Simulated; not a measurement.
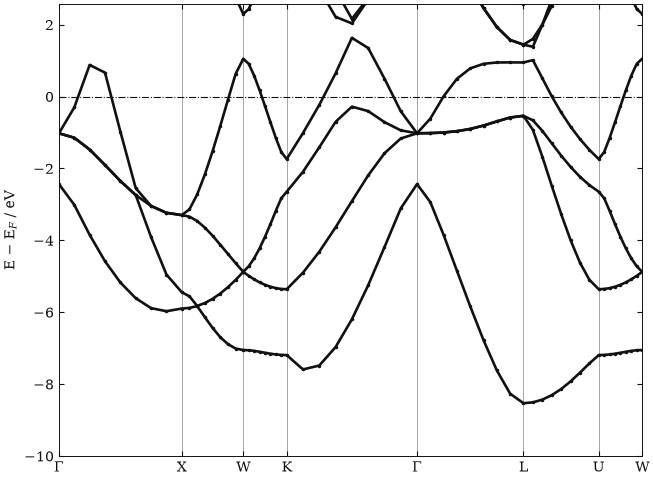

Describe the figure.

Band structure of rocksalt SnAs, space group Fm-3m, 2 atoms in the primitive cell (cubic a = 5.681 Å). PBEsol, all-electron LAPW, no spin polarisation, no spin-orbit coupling, 8×8×8 k mesh, Fermi-Dirac smearing of 0.05 eV. Energies are counted from the Fermi level. The path runs straight from each named point to the next.

A metal: 1 band crosses the Fermi level along this path. Bands cross the Fermi level on every line of the path.

Spin-orbit coupling is left out, which matters for Sn and As. Bands are joined in order of energy, so crossings between the computed points show as kinks or gaps.

Run time: the PBEsol band structure behind this (2 atoms in its input) took 11 s (wall time) on one thread of Arm Neoverse V2, with a peak memory of 0.29 GiB. The host was shared, so the time is rough. The program was a development build.
